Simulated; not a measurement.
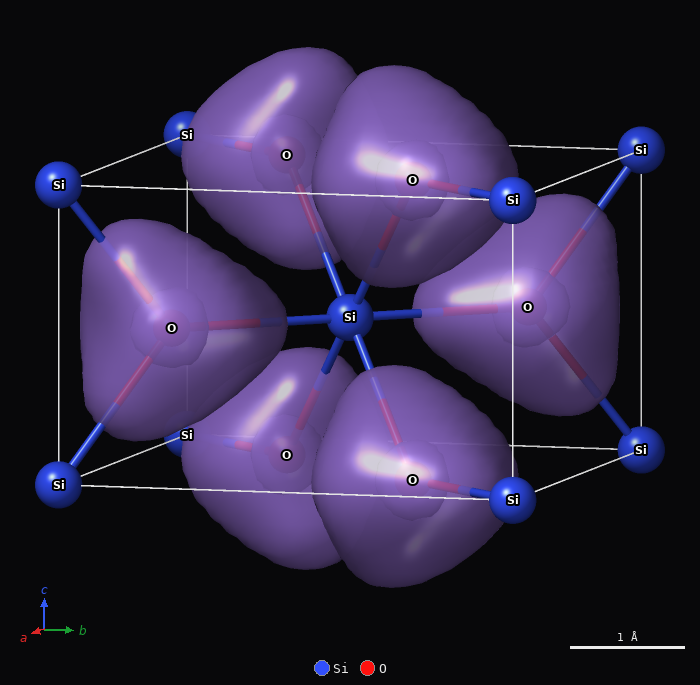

SiO2. Isosurface of the electron localisation function at 0.65 (purple), seen slightly off an axis. Only the valence region is drawn (cores and ρ < 0.01 e/Å³ removed). Sticks mark near contacts.

Space group Pnnm; a structure from a database of computed crystals, not necessarily the ambient phase; changed on purpose from its base cell (strain -0.0400 x Voigt [0, 1, 0, 0, 0, 0], atoms carried along); not relaxed (largest force 0.4 eV/Å); computed pressure about 14 GPa in this cell.

The calculation used DFT r2SCAN, scalar-relativistic, plane waves, PAW.

Core electrons are frozen (PAW), and the valence fields are smoothed inside the atomic spheres.

The calculation's input:

```
crystal:
  lattice:
    - [4.1854060871, 0.0, 0.0]
    - [0.0, 4.0179898436, 0.0]
    - [0.0, 0.0, 2.6687449852]
  atoms:
    - { symbol: Si, position: [0.5, 0.5, 0.5] }
    - { symbol: Si, position: [0.0, 0.0, 0.0] }
    - { symbol: O, position: [0.6938852015, 0.6938852015, 0.0] }
    - { symbol: O, position: [0.1938852015, 0.8061147985, 0.5] }
    - { symbol: O, position: [0.3061147985, 0.3061147985, 0.0] }
    - { symbol: O, position: [0.8061147985, 0.1938852015, 0.5] }
basis:
  ecutwfc: 500
kpoints:
  mp_grid: { grid: [6, 6, 8] }
hamiltonian:
  xc: r2scan
scf:
  occupations: { method: gaussian, width: 0.05 }
output:
  forces: true
  stress: true
  eigenvalues: true
  write_density: true
  write_potential: true
  elf: true
  volumetric_format: npy
```

Run with:

```sh
dft run input.yaml --threads 1 --pin off --max-ram 2560MiB --backend cpu --events-out ev --progress --plain --runs-dir out
```

Below, planes, directions and counts refer to the conventional cell (a = 4.02 Å, b = 4.19 Å, c = 2.67 Å, α = 90.00°, β = 90.00°, γ = 90.00°).

Identify the bonds, lone pairs and shells in this picture.

Answer. The ELF exceeds this value in four regions on O in which the atom's valence shell and bonds are merged, counted in one cell of 6 atoms. Any copies at cell faces, edges or corners count once.

Values along some short contacts:
Si–O (1.75 Å): the ELF peaks at about 0.85 between the atoms.

Does the calculation give a band gap?

Answer. It is gapped, with a Kohn–Sham gap of 7.2 eV on the k-point mesh, an upper bound to the gap of this method.

The r2SCAN single point behind this (6 atoms in its input) needed 5.9 s of wall time on one thread of Intel Xeon 6975P-C (Granite Rapids), with a peak memory of 0.46 GiB. The host was shared, so the time is rough. The program was a development build.
